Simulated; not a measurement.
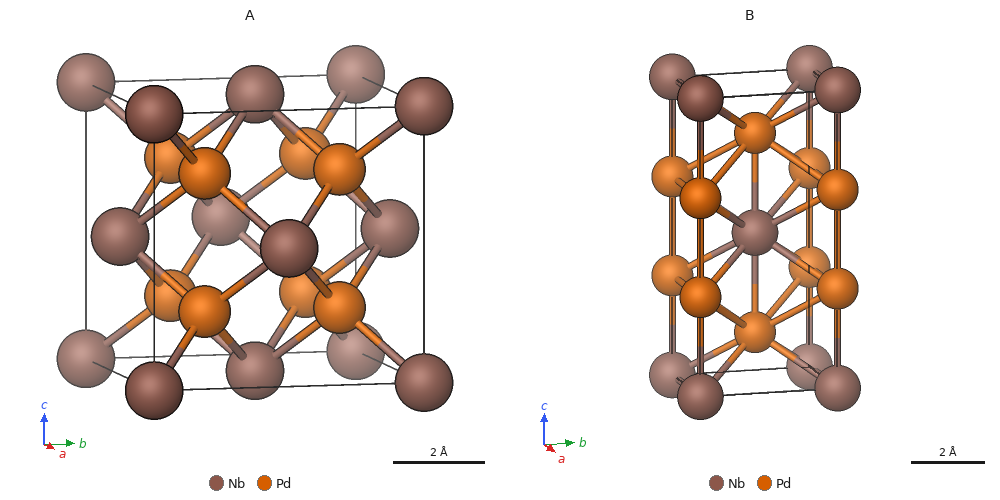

Two structures of NbPd2, each relaxed to rest (conventional cells in solid outline, small ones repeated, not to one scale). Method: DFT PBE, scalar-relativistic, plane waves, PAW, without spin polarisation.

Describe A and B.

A: fluorite (CaF₂ type), Fm-3m. B: 6 atoms a cell on a body-centred orthorhombic lattice, Immm.

Which form lies lower?

B is lower, by 607 meV/atom at this level of theory (energies at zero smearing). Volumes: A 19.1, B 15.9 Å³/atom.

One or both may be structure types tried for this composition rather than known phases.

Cost: of two timed runs behind this (PBE cell relaxation), the shorter took 15 s of wall time and the longer 20 s, on 1 to 8 threads of AMD EPYC 7B13 (Zen 3) or Arm Neoverse V2. Shared hosts; development build.
